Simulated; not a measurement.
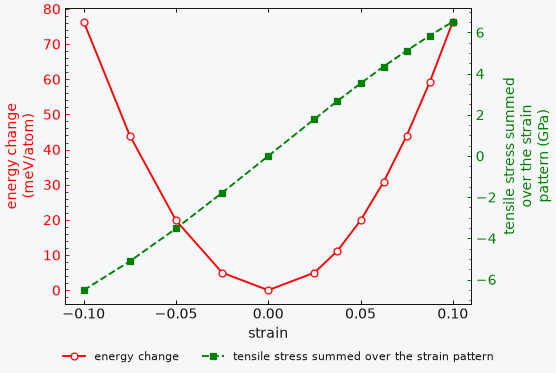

Caption: Energy change and tensile stress summed over the strain pattern against strain for Sn, space group Fd-3m (No. 227).

The points at strain −0.075, −0.025, 0.05 and 0.1 follow from computed ones by symmetry.

The energy rises on both sides of the starting structure, which is therefore the lowest of these points. The energy change is 76.35 meV/atom at strain −0.1000 and 76.35 meV/atom at 0.1000; the lowest computed point is at strain 0.0000 (0.00 meV/atom), and no other minimum shows. The tensile stress summed over the strain pattern rises from −6.5 GPa at strain −0.1000 to 6.5 GPa at 0.1000, and changes sign near 0.000. The slope of tensile stress is 72.2 GPa.

Calculation: homogeneous strain of a crystal along one Voigt pattern with engineering shear, fractional coordinates fixed, by plane-wave density functional theory with PAW datasets, free energies less that of the undisturbed cell; scalar-relativistic. Level: r2SCAN, no spin polarisation.

```
       setting                                                           value
   wave cutoff                                                          500 eV
        k mesh                                                        12×12×12
   occupations                                                        Gaussian
smearing width                                                         0.15 eV
       k shift                                          (0, 0, 0) (mesh steps)
         start                                                        as given
strain pattern  (1, -1, 0, 0, 0, 0) (xx yy zz yz xz xy with engineering shear)
```

The given structure:
```
CELL_PARAMETERS angstrom
0.00000 3.24560 3.24560
3.24560 0.00000 3.24560
3.24560 3.24560 0.00000
ATOMIC_POSITIONS crystal
Sn 0.50000 0.50000 0.50000
Sn 0.75000 0.75000 0.75000
```

Limits of the calculation: reference crystal is not relaxed.

Run times: 8 of the runs behind this (r2SCAN single point; inputs of 2 atoms) needed 31 to 82 s of wall time each (median 69 s), on one thread of Intel Xeon at 2.5 GHz (Skylake/Cascade Lake). Launch command: `dft run input.yaml --threads 1 --pin off --max-ram 2560MiB --backend cpu --events-out ev --progress --plain --runs-dir out`. The hosts were shared with other jobs. The program was a development build.
